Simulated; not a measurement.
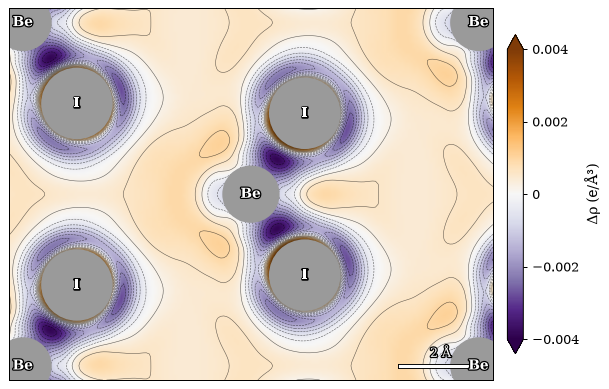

BeI2: difference of two self-consistent densities at the same geometry, ρ(PBEsol) − ρ(PBE), on the (101) plane of the conventional cell. Grey discs cover the cores, where the PAW densities can't be compared. Cores are masked to 0.7 Å (Be) and 0.9 Å (I).

Space group Ibam. Spin-orbit coupling, left out here, splits and shifts the levels of such heavy elements, by tenths of an eV up to several eV.

Both runs: unnamed code, scalar-relativistic, plane waves and PAW, same cutoff, k-points and PAW files (made with PBE).

Q: What differs between the two levels of theory?

A: Against PBE, and outside the masked cores, the largest gain lies at the edge of the masked core of I, and the largest loss, 0.004 e/Å³, lies 1.1 Å from a beryllium nucleus and 1.4 Å from an iodine one.
Bader charges are Be +1.56 and I −0.78 e with PBE and Be +1.56 and I −0.78 e with PBEsol.
At this volume the pressure is 1 GPa with PBE and 0 GPa with PBEsol.
The gap on the mesh is 3.87 eV with PBE and 3.84 eV with PBEsol.

Run times: 60 s (PBEsol) and 65 s (base cell), on 2 threads of Arm Neoverse N1 (shared host).
